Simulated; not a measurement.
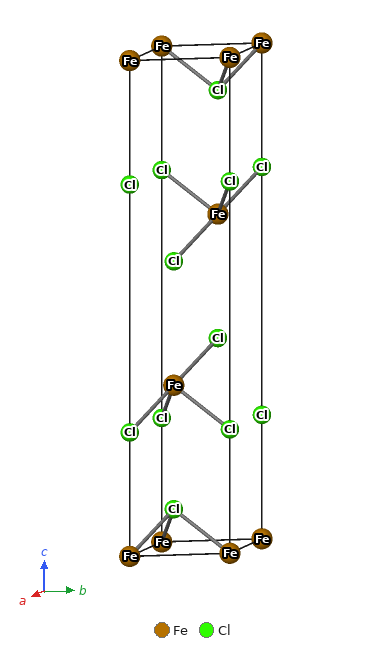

The figure gives a ball-and-stick picture of the atoms, viewed slightly off an axis. The parallelepiped is the conventional unit cell.

Bond cut-offs: Cl–Fe up to 3.04 Å (cut-off distances).

**Work out the formula from the picture.**

FeCl$_{2}$. The cell holds 3 Fe, 6 Cl, counting shared atoms by their share.

**What are the crystal system and the lattice centring?**

Rhombohedral (trigonal R) lattice; the crystal system is trigonal.

**Determine the space group.**

R-3m (No. 166), with Fe on 3a and Cl on 6c.

**What are the neighbours of Cl?**

Each Cl has three Fe in a trigonal pyramidal arrangement.

The structure was taken from a structure as deposited in the Crystallography Open Database. It went into a calculation with the program.

The run behind this (3 atoms in its input) took 5.7 s of wall time on 2 threads (processor not recorded). The program was a development build.
